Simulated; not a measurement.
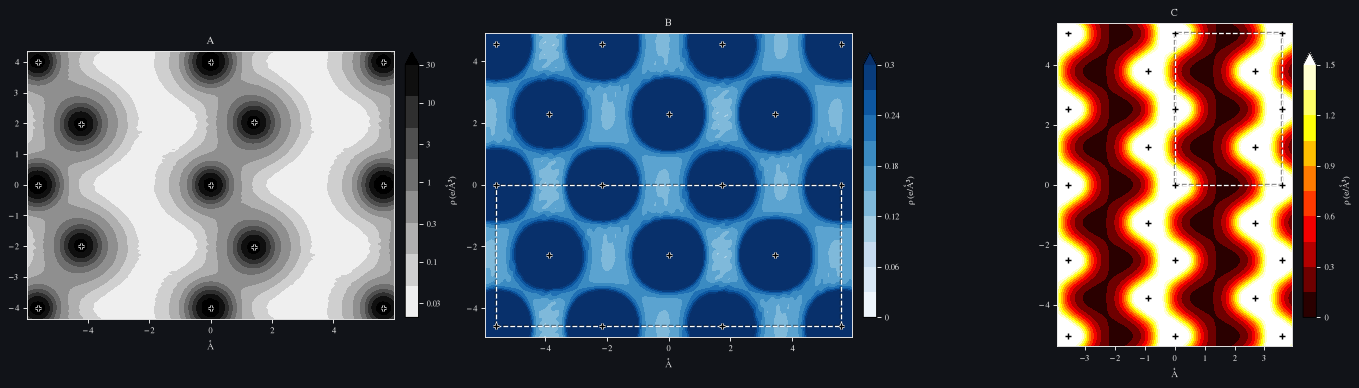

The valence charge density (pseudo) of 3 systems, each on a plane through atoms (crosses mark nuclei in the plane).

All numbers below come from an electronic-structure code, DFT PBE, scalar-relativistic, plane waves, PAW.

System 1: GaCuSe2, the (11̄0) plane of the conventional cell. Space group I-42d; computed without spin polarisation.

```xyz
16
Lattice="5.6723 0.0000 0.0000 0.0000 5.6723 0.0000 0.0000 0.0000 11.2607" Properties=species:S:1:pos:R:3 pbc="T T T"
Ga    0.0000    0.0000    5.6303
Ga    2.8361    2.8361    0.0000
Ga    2.8361    0.0000    2.8152
Ga    0.0000    2.8361    8.4455
Cu    0.0000    0.0000    0.0000
Cu    2.8361    2.8361    5.6303
Cu    0.0000    2.8361    2.8152
Cu    2.8361    0.0000    8.4455
Se    1.3828    1.4181    1.4076
Se    4.2190    4.2542    7.0379
Se    4.2542    1.4533    4.2227
Se    1.4181    4.2894    9.8531
Se    1.4533    1.4181    7.0379
Se    4.2894    4.2542    1.4076
Se    1.4181    4.2190    4.2227
Se    4.2542    1.3828    9.8531
```

System 2: C, the (011) plane of the conventional cell. Space group Fd-3m.

```
CELL_PARAMETERS angstrom
3.57147 0.00000 0.00000
0.00000 3.57147 0.00000
0.00000 0.00000 3.57147
ATOMIC_POSITIONS crystal
C 0.50000 0.00000 0.00000
C 0.00000 0.50000 0.00000
C 0.00000 0.00000 0.50000
C 0.50000 0.50000 0.50000
C 0.75000 0.25000 0.25000
C 0.25000 0.75000 0.25000
C 0.25000 0.25000 0.75000
C 0.75000 0.75000 0.75000
```

System 3: Zr2Cu, the (110) plane of the conventional cell. Space group I4/mmm; computed without spin polarisation.

Which map belongs to which system?

Panel A is system 1, GaCuSe2: the plane holds Ga, Cu and Se. Cu–Se (2.43 Å): ρ at the midpoint is about 0.46 e/Å³. Panel B is system 3, Zr2Cu: the plane holds Zr and Cu. Zr–Cu (2.86 Å): the density is about 0.21 e/Å³ at the midpoint. Panel C is system 2, C: the plane holds C. C–C (1.55 Å): ρ is about 1.6 e/Å³ halfway.

Wall time of the runs: PBE cell relaxation (2 runs, 2 to 3 atoms), 3.3 s to 2.3 min each on one thread; PBE single point (8 atoms), 3.3 min on 4 threads. They ran on various Arm Neoverse and Intel Xeon processors. Launch command of the longest: `dft run input.yaml --threads 4 --pin off --max-ram 10240MiB --backend cpu --events-out ev --progress --plain --runs-dir out`. The times give a sense of scale, and aren't a controlled comparison. The hosts were shared with other jobs. The program was a development build.
